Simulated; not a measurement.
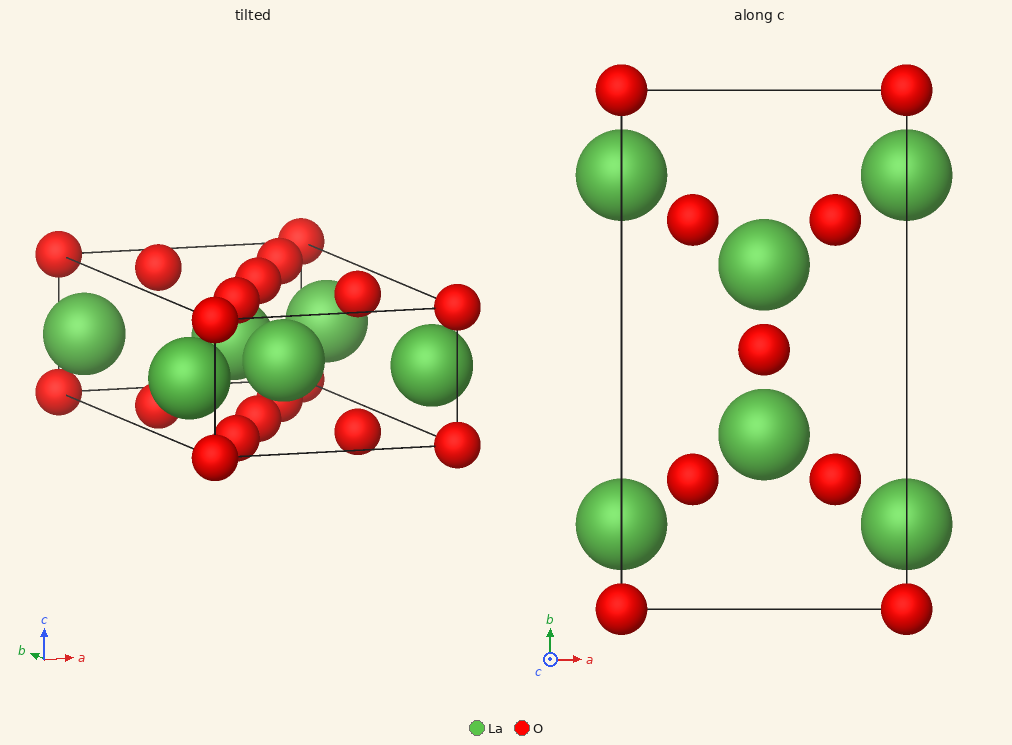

We look at a spheres-only model of the crystal slightly off an axis and along the c axis. The edges of the conventional unit cell are marked.

La2O3, space group Cmmm (No. 65), a = 6.047 Å, b = 11.006 Å, c = 3.279 Å, α = 90.00°, β = 90.00°, γ = 90.00°. Its origin is a structure based on an entry of the Crystallography Open Database. The cell was then strained or its atoms displaced on purpose. It went into a calculation with the program.

This one geometry was computed with an electronic-structure code (DFT, plane waves, PAW) at three levels of theory: HSE06, PBE and r2SCAN. It was relaxed with r2SCAN and then strained.

Question: Which level gives the highest pressure at this volume, and what does that say about its equilibrium volume?

Answer: Highest: PBE (4.9 GPa), which points to the largest equilibrium volume. Lowest, with the smallest volume: HSE06 (3.2 GPa). Levels within 0.5 GPa of each other can't be told apart.

Question: How does the band gap change with the level of theory?

Answer: PBE: a gap of 1.39 eV, indirect; r2SCAN: a gap of 1.70 eV, indirect; HSE06: a gap of 2.61 eV, indirect.

Question: Collect the results in a table.

Answer:
| level | cutoff (eV) | k-mesh of the run's cell | gap (eV) | pressure (GPa) |
| --- | --- | --- | --- | --- |
| HSE06 | 420 | 6×6×4 | 2.61 | 3.2 |
| PBE | 420 | 6×6×8 | 1.39 | 4.9 |
| r2SCAN | 500 | 6×6×8 | 1.70 | 4.3 |

Gaps are taken on the k-mesh, the band path or extra points of each run.

Wall time of the runs with 5 atoms in the input: PBE single point, 4.7 s; r2SCAN single point, 10 s; HSE06 single point, 3.4 min. They ran on 4 threads of Intel Xeon Platinum 8259CL (Skylake/Cascade Lake). Launch command: `dft run input.yaml --threads 4 --pin off --max-ram 4608MiB --backend cpu --events-out ev --progress --plain --runs-dir out`. The times give a sense of scale, and aren't a controlled comparison. The hosts were shared, and the program was a development build.
